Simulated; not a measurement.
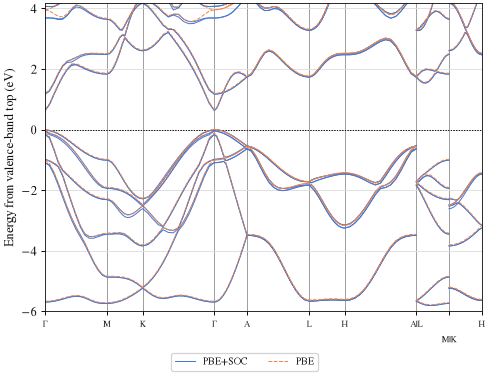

Band structures of wurtzite InP, space group P6_3mc, 4 atoms in the cell (a = 4.168 Å, c = 6.840 Å (hexagonal axes)), by two methods on the same cell. Each is counted from its own valence-band top.

What changes from one method to the other?

The gap hardly changes: PBE+SOC gives a gap of 0.63 eV along the path and PBE gives a gap of 0.66 eV along the path.

Settings. PBE+SOC: built-in PAW, spin-orbit coupling, no magnetisation, 7×7×4 k mesh, 420 eV cutoff, Fermi-Dirac smearing of 0.05 eV. PBE: built-in PAW, no spin polarisation, no spin-orbit coupling, 7×7×4 k mesh, 420 eV cutoff, Fermi-Dirac smearing of 0.05 eV.

LDA, GGA and most meta-GGA functionals understate gaps. The usual form of InP is zincblende.

Time and hardware: of two timed runs behind this (inputs of 4 atoms), the shorter took 13 s of wall time and the longer 67 s, on 2 threads of Arm Neoverse V1. The hosts were shared, and the program was a development build.
